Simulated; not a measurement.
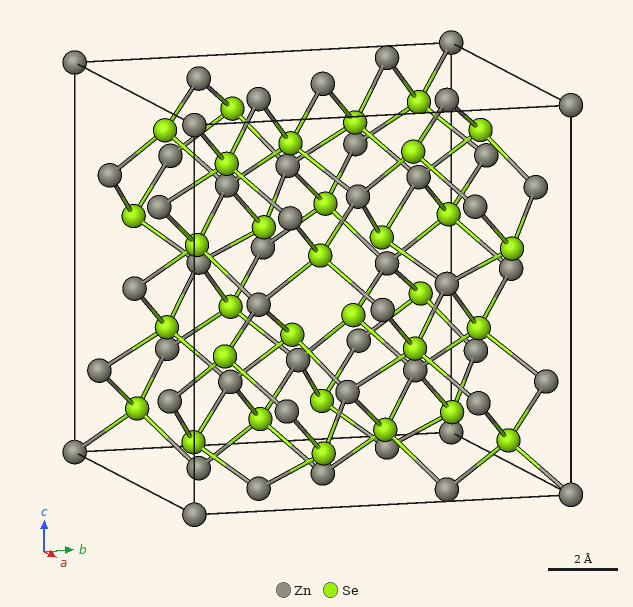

Shown here is a ball-and-stick view of the crystal, taken slightly off an axis. The frame is the conventional unit cell; atoms at its boundary are shown with their periodic copies.

A stick is drawn for Se–Zn up to 3.11 Å (cut-off distances).

The composition is Zn7Se8.

> Give the coordination environment of Zn.

Each Zn has four Se in a distorted tetrahedral arrangement at about 2.4 to 2.6 Å.

> What extended units do the bonds make?

The bonds build a three-dimensional framework.

Starting structure: a structure listed in the Materials Project, repeated into a supercell with a point defect put in. The atoms were relaxed in a fixed cell with DFT PBE, scalar-relativistic, plane waves, PAW.

Run time: the PBE relaxation behind this (15 atoms in its input) took 79 s (wall time) on 4 threads of AMD EPYC (Zen 3), with a peak memory of 1.6 GiB. The host was shared, so the time is rough. The program was a development build.
